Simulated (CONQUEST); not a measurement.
# Run report: HfS2, single-point calculation at one volume of an equation of state

- system: HfS2 (P-3m1, 6 atoms in the cell)
- method: Kohn-Sham DFT of a periodic cell, PBEsol, PseudoDojo NC PBEsol, no spin polarisation (CONQUEST 1.3)

The structure derives from a Materials Project entry. It belongs to a series of runs on one base structure; here: volume scaled by 1.02.

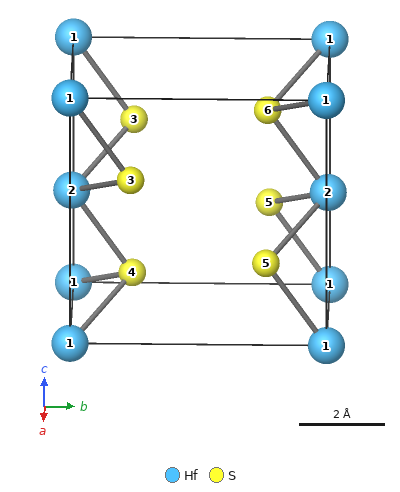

The input geometry (ball-and-stick view of the cell of the calculation, seen at an oblique angle; atoms are numbered from 1 in the order of the input). An atom can appear more than once, as a periodic image. Near neighbours in the periodic cell (some may lie outside the picture): Hf has 6 S at 2.56 Å; S has 3 Hf at 2.56 Å.

**Results in brief**

| quantity | value |
| --- | --- |
| outcome | converged |
| space group (tolerance 0.01 Å) | P-3m1 (164) |
| electrons treated | 48 |
| free energy | −4275.5098 eV |
| gap on the k-point mesh | 1.01 eV |
| pressure | −3.35 GPa |
| largest force (length of the vector) | 0.134 eV/Å |
| hardware | 1 thread of AMD EPYC (Zen 3), 32 GiB of memory available, shared host |
| wall time | 2 min |
| peak memory | 0.82 GiB |

**Remarks**

Spin–orbit coupling is left out, which matters for Hf.

**Input file**
```
IO.Title HfS2
IO.Coordinates coords.dat
IO.FractionalAtomicCoords T
IO.Iprint 2
IO.Iprint_init 1
General.NumberOfSpecies 2
General.PseudopotentialType hamann
AtomMove.TypeOfRun static
AtomMove.FullStress T
Grid.PointsAlongX 36
Grid.PointsAlongY 60
Grid.PointsAlongZ 60
DM.SolutionMethod diagon
Diag.MPMesh T
Diag.GammaCentred T
Diag.MPMeshX 7
Diag.MPMeshY 5
Diag.MPMeshZ 4
Diag.kT 0.00183747
minE.SCTolerance 1e-6
SC.MaxIters 100
IO.AtomChargeOutput T
%block ChemicalSpeciesLabel
1 178.490 Hf
2 32.070 S
%endblock
```

Launch command:
```bash
OMP_NUM_THREADS=1 Conquest
```

**What the program printed**
```
Simulation cell dimensions:     6.9235 a0 x    11.5191 a0 x    11.9919 a0

      Atomic coordinates (a0)
         Atom         X         Y         Z  Species
            1    0.0000    0.0000    0.0000        1
            2    3.4618    0.0000    5.9959        1
            3    0.0000    2.7191    7.9946        2
            4    3.4618    2.7191    1.9986        2
            5    0.0000    8.8001    3.9973        2
            6    3.4618    8.8001    9.9932        2

         Monkhorst-Pack mesh:   7 x   5 x   4 gamma-centred
        This calculation includes non-local pseudopotentials,
         with a maximum core radius of      8.18838327

    Job title: HfS2
    Job to be run: static calculation

    Ground state search:
      Support functions represented with PAO basis
      1:1 PAO to SF mapping
      Non-spin-polarised electrons
      Solving for the K matrix using diagonalisation
      Using Fermi-Dirac smearing

    Integration grid size:     36 x   60 x   60

    Integration grid spacing:  0.192 a0 x 0.192 a0 x 0.200 a0

    Number of species:  2
    --------------------------------------------------------
    |   #  mass (au)  Charge (e)  SF Rad (a0)  NSF  Label  |
    --------------------------------------------------------
    |   1    178.490      12.000        8.394   19  Hf     |
    |   2     32.070       6.000        6.396   13  S      |
    --------------------------------------------------------
          SCF tolerance:                 0.00000100
          SCF iterations:               100

    LibXC version:  6. 2. 2
    Using the GGA functional Perdew, Burke & Ernzerhof SOL
    Using the GGA functional Perdew, Burke & Ernzerhof SOL

           radial cut-off to be used is taken to be max PAO cut-off radius for this species:    8.188383

           greatest ang. mom. for making density from PAOs:  2

           radial cut-off to be used is taken to be max PAO cut-off radius for this species:    6.083497

           greatest ang. mom. for making density from PAOs:  2
    Minimum blocs/proc is     2025. Maximum blocs/proc is     2025
    set_atom_dens: In set_atomic_density, electrons :      48.000000000000
 matrix_size & matrix_size_padH =           90          90

    Screened ion int: energy:    -108.014532208767 Ha

    new_SC_potl: Starting.  Tolerance:  0.10000E-05

    PulayMixSC: Starting Pulay mixing, A_up =  0.500 A_dn =  0.500
    PulayMixSC: Spin non-polarised calculation.
          Harris-Foulkes Energy            :      -157.189405187222434 Ha
          (TS=0 as O(N) or entropic contribution is negligible)
          DFT Total Energy                 :      -157.010184834621469 Ha
          Total number of electrons        :        47.999999999999744
    PulayMixSC: Pulay iteration     1 residual:              0.32046E-02
          Harris-Foulkes Energy            :      -157.146303071089847 Ha
          GroundState Energy (E-(1/2)TS)   :      -157.146308090348242 Ha
          Free Energy (E-TS)               :      -157.146313109606666 Ha
          DFT Total Energy                 :      -157.041314893574764 Ha
          Total number of electrons        :        48.000026060502755
    PulayMixSC: Pulay iteration     2 residual:              0.19829E-02
          Harris-Foulkes Energy            :      -157.126873692732516 Ha
          (TS=0 as O(N) or entropic contribution is negligible)
          DFT Total Energy                 :      -157.107906241826299 Ha
          Total number of electrons        :        48.000035645334094
    PulayMixSC: Pulay iteration     3 residual:              0.84441E-03
          Harris-Foulkes Energy            :      -157.122572090681302 Ha
          GroundState Energy (E-(1/2)TS)   :      -157.122572145999158 Ha
          Free Energy (E-TS)               :      -157.122572201317041 Ha
          DFT Total Energy                 :      -157.120617758850074 Ha
          Total number of electrons        :        48.000046565802492
    PulayMixSC: Pulay iteration     4 residual:              0.35134E-03
          Harris-Foulkes Energy            :      -157.122094047236828 Ha
          (TS=0 as O(N) or entropic contribution is negligible)
          DFT Total Energy                 :      -157.122080297150774 Ha
          Total number of electrons        :        48.000054602456977
    PulayMixSC: Pulay iteration     5 residual:              0.35663E-04
          Harris-Foulkes Energy            :      -157.122089227109086 Ha
          (TS=0 as O(N) or entropic contribution is negligible)
          DFT Total Energy                 :      -157.122079522622386 Ha
          Total number of electrons        :        48.000055141485916
    PulayMixSC: Pulay iteration     6 residual:              0.19640E-04
          Harris-Foulkes Energy            :      -157.122086484161514 Ha
          (TS=0 as O(N) or entropic contribution is negligible)
          DFT Total Energy                 :      -157.122086442740795 Ha
          Total number of electrons        :        48.000055530511951
    PulayMixSC: Pulay iteration     7 residual:              0.15602E-05
          Harris-Foulkes Energy            :      -157.122086471911302 Ha
          (TS=0 as O(N) or entropic contribution is negligible)
          DFT Total Energy                 :      -157.122086471523772 Ha
          Total number of electrons        :        48.000055682054565
    PulayMixSC: Pulay iteration     8 residual:              0.41807E-06
    PulayMixSC: Reached SCF tolerance of  0.41807E-06 after      8 iterations
      | Number of electrons      =        48.000056
      |* band energy as 2Tr[K.H] =       -39.344461412179307 Ha
      |  screened ion-ion energy =      -108.014532208767022 Ha
      |  Ha correction           =         0.812253703042104 Ha
      |  XC correction           =       -10.575345162663266 Ha
      |* Harris-Foulkes energy   =      -157.122086471911302 Ha
      |* DFT total energy        =      -157.122086471523772 Ha
      |  estimated accuracy      =        -0.000000000387530 Ha

    force: Forces on atoms (Ha/a0)
    force:  Atom   X              Y              Z
    force:     1  -0.0000000000   0.0000000000   0.0000000000
    force:     2   0.0000000000   0.0000000000  -0.0000000000
    force:     3   0.0000000000  -0.0026071250   0.0001145300
    force:     4  -0.0000000000  -0.0026071250   0.0001145300
    force:     5  -0.0000000000   0.0026071250  -0.0001145300
    force:     6  -0.0000000000   0.0026071250  -0.0001145300

    force: Maximum force :        0.00260713(Ha/a0) on atom         6 in y direction
    force: Force Residual:        0.00213076 Ha/a0
    force: Total stress:          4.07490916     0.00000000     0.00000000 GPa
                             0.00000000     1.73527240    -0.03131467
                             0.00000000    -0.03131467     4.24805182
    force: Average pressure:     -3.35274446 GPa

    force: Finished force
    get_E_and_F: Change in energy during last step of electronic optimisation:  0.12250E-07

    BIBLIOGRAPHY: Please consider citing the following references in the conquest.bib file

    CONQUEST:         Bowler2002pt, Miyazaki2004, Nakata2020
    Basis:            Bowler2019
    DM:               Bowler:2006xr
    Pseudopotentials: Hamann2013, Bowler2019
    XC references from LibXC:
```

**File coords.dat**
```
    6.9235192735     0.0000000000     0.0000000000
    0.0000000000    11.5191406128     0.0000000000
    0.0000000000     0.0000000000    11.9918871483
6
  0.0000000000   0.0000000000   0.0000000000 1 T T T
  0.5000000000   0.0000000000   0.5000000000 1 T T T
  0.0000000000   0.2360479500   0.6666666670 2 T T T
  0.5000000000   0.2360479500   0.1666666670 2 T T T
  0.0000000000   0.7639520500   0.3333333330 2 T T T
  0.5000000000   0.7639520500   0.8333333330 2 T T T
```

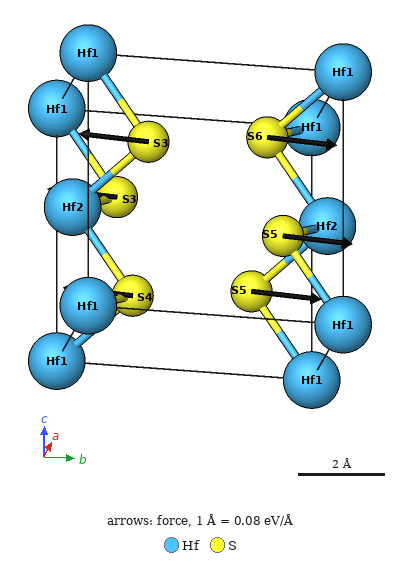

Forces on the atoms as black arrows (ball-and-stick view of the cell of the calculation, seen at an oblique angle; atoms are numbered from 1 in the order of the input). The largest act on all 4 S atoms (0.13 eV/Å). The geometry is not a stationary point of this energy.
